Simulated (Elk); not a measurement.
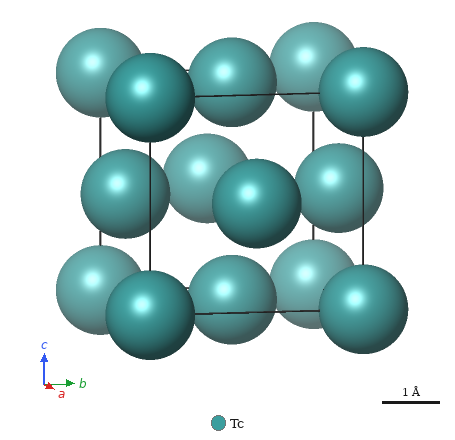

Shown here is a spheres-only view of the crystal, taken slightly off an axis. One conventional unit cell is framed, with atoms on its boundary repeated.

Cell parameters: a = 3.861 Å, b = 3.861 Å, c = 3.861 Å, α = 90.00°, β = 90.00°, γ = 90.00°.

### How many atoms make up the cell?

4 (technetium), counting shared atoms by their share.

### State the lattice type.

Face-centred cubic.

### Which space group does it belong to?

Fm-3m (No. 225), with Tc on 4a.

### Name the structure type.

Face-centred cubic (Cu type).

The structure was taken from a structure as deposited in the Crystallography Open Database. The cell was then strained or its atoms displaced on purpose. Elk was used for an electronic-structure calculation on it.

The Elk run behind this needed 19 s (wall time) on one thread of Arm Neoverse N1. Launch command: `OMP_NUM_THREADS=1 elk`. The host was shared with other jobs.
